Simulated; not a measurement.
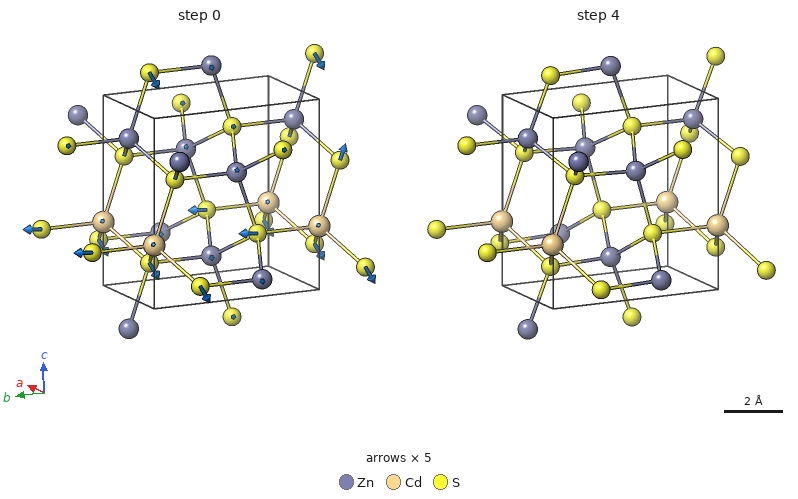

The structure of crystalline Zn$_{3}$CdS$_{4}$ (set up in Pm) before (left) and after (right) a relaxation, at one scale. The blue arrows give the displacements (the part carried along by the change of the cell is left out), magnified 5 times.

A ball-and-stick model of the cell of the calculation, seen from a free direction.

Case: 1 of 4 Zn sites taken by Cd, cell and atoms relaxed.

Computed with an electronic-structure code, DFT PBE, scalar-relativistic, plane waves, PAW.

Input
```yaml
crystal:
  lattice:
    - [1.965904719, 3.405046856, 0.0]
    - [0.0, 0.0, 6.4365475792]
    - [5.8977141568, -3.4050468561, 0.0]
  atoms:
    - { symbol: Zn, position: [0.5, 5.3585e-05, 0.8333333333] }
    - { symbol: Cd, position: [1.0, 5.3585e-05, 0.3333333333] }
    - { symbol: Zn, position: [0.5, 0.500053585, 0.1666666667] }
    - { symbol: Zn, position: [1.0, 0.500053585, 0.6666666667] }
    - { symbol: S, position: [0.5, 0.374946415, 0.8333333333] }
    - { symbol: S, position: [1.0, 0.374946415, 0.3333333333] }
    - { symbol: S, position: [0.5, 0.874946415, 0.1666666667] }
    - { symbol: S, position: [1.0, 0.874946415, 0.6666666667] }
basis:
  ecutwfc: 420
kpoints:
  mp_grid: { grid: [8, 4, 4] }
hamiltonian:
  xc: pbe
scf:
  occupations: { method: gaussian, width: 0.02 }
output:
  forces: true
  stress: true
  eigenvalues: true
relax:
  adjacent_minimum: "off"
  f_tol: 0.015
  max_steps: 60
  cell: { stress_tol: 0.15 }
```

Command:
```bash
dft run input.yaml --threads 1 --pin off --max-ram 2560MiB --backend cpu --events-out ev --progress --plain --runs-dir out
```

Q: What changed between the two?

A: The largest moves relative to the cell, 0.15 Å, are those of S6 and S7. S7 goes along [0 −2 −3]. Largest moves by element: S 0.15 Å, Zn 0.04 Å, Cd 0.03 Å. The drawn cell changes at constant volume: a 3.932 → 3.917 Å (−0.4 %), b 6.437 → 6.442 Å (+0.1 %), c 6.810 → 6.830 Å (+0.3 %). Some distances before and after: Cd2–S6 2.413 → 2.543 Å, Cd2–S8 2.409 → 2.530 Å, Cd2–S7 2.409 → 2.514 Å, Zn1–S7 2.409 → 2.328 Å. Bond angles that change, for instance: S7–Cd2–S7 109.4° → 102.4°, Cd2–S7–Cd2 109.4° → 102.4°, Zn1–S7–Zn3 109.5° → 114.5°. The space group stays Pm (No. 6). After 3 accepted moves (4 points after the start) the energy has fallen by 40.4 meV per atom. Largest force component: 1.5 eV/Å at the start, 0.011 eV/Å at the end. The pressure goes from 0.91 to 0.00 GPa. At 1 point the geometry stayed and the basis and grid were re-selected for the new cell (energy shift of less than 0.05 meV per atom at most each time).

Timing: the PBE cell relaxation behind this (8 atoms in its input) took 4 min (wall time) on one thread of Arm Neoverse V1, with a peak memory of 0.57 GiB. The host was shared with other jobs. The program was a development build.
